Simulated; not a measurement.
**Si48O (cell charge +1, with a compensating background) (cell with a defect): density, localisation and related maps**

Si48O (cell charge +1, with a compensating background) (cell with a defect), 49 atoms, a = 9.99 Å, b = 9.99 Å, c = 9.99 Å, α = 83.76°, β = 83.76°, γ = 83.76°.

Spin-polarised.

Method: DFT PBE, scalar-relativistic, plane waves, PAW.

Core electrons are frozen (PAW), and the valence fields are smoothed inside the atomic spheres.

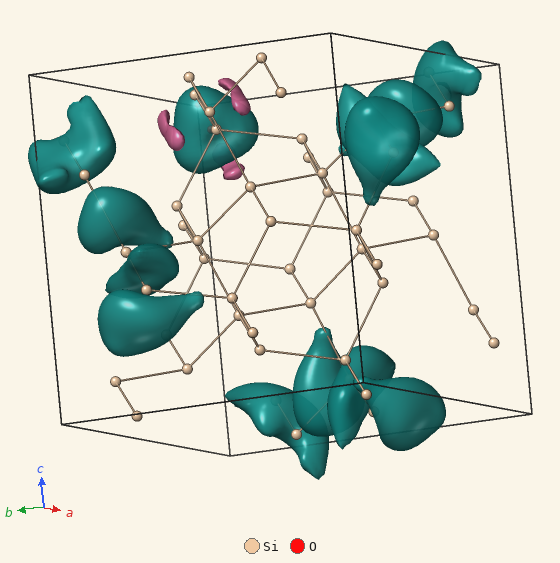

Figure 1. Isosurfaces of the spin density at +0.003 (teal) and −0.003 e/Å³ (pink), seen at an oblique angle. Sticks mark near contacts.

Q: Which atoms carry the moments, and with what signs?

A: The largest spin moments sit on O: +0.3 μB in one cell of 49 atoms: with much of the spin spread outside that site. The cell of the calculation (49 atoms) carries 0.9 μB of net spin moment.

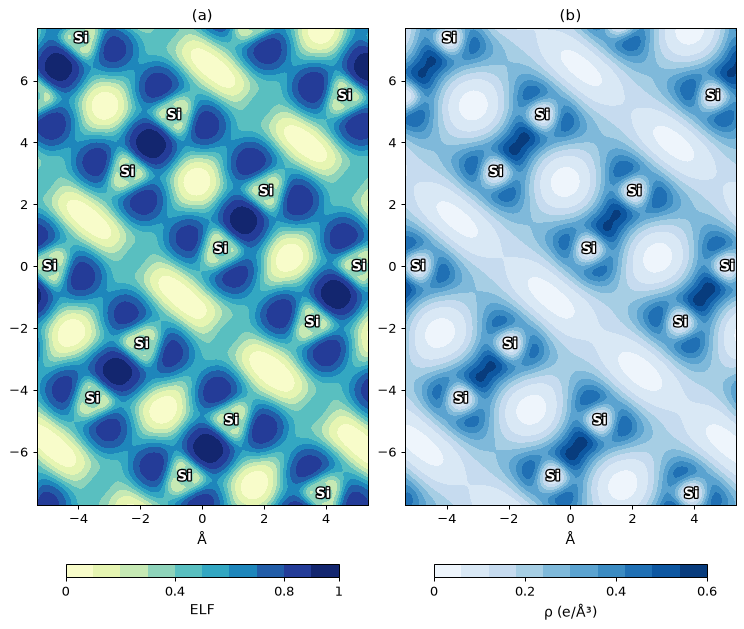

Figure 2. (a) ELF; (b) valence electron density on the (11̄0) plane of the calculation cell.

Q: Read the bonding off the picture.

A: Atoms in the plane: Si. Si–Si (2.37 Å): the density is about 0.55 e/Å³ at the midpoint; the ELF peaks at about 0.95 between the atoms. Between the atoms the lowest density in this plane is 0.04 e/Å³.

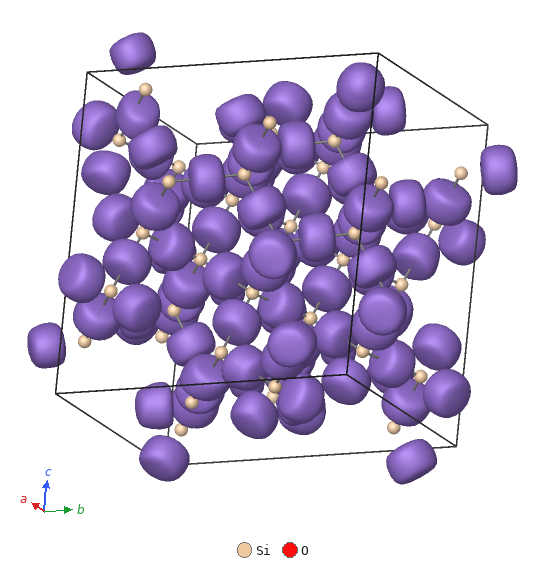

Figure 3. Isosurface of the ELF at 0.75 (purple), seen at an oblique angle. Only the valence region is drawn (cores and ρ < 0.01 e/Å³ removed). Sticks mark near contacts.

Q: What do the ELF domains correspond to?

A: The ELF exceeds this value in 96 regions between bonded Si–Si atoms and one region wrapped around O (its valence shell), counted in one cell of 49 atoms. Any copies at cell faces, edges or corners count once.


Si–Si (2.35 Å): the ELF peaks at about 0.95 between the atoms. Si–O (2.40 Å): the ELF is about 0.30 at the midpoint (no shared electron pair shows on this line).

Q: Metal or insulator at this level of theory?

A: It is gapless in this calculation (a metal or semimetal).

Time and hardware: the PBE relaxation behind this (49 atoms in its input) took 2.1 min of wall time on 4 threads of Arm Neoverse V2, with a peak memory of 3.6 GiB. Command: `dft run input.yaml --threads 4 --pin off --max-ram 8192MiB --backend cpu --events-out ev --progress --plain --runs-dir out`. The host was shared, so the time is rough. The program was a development build.
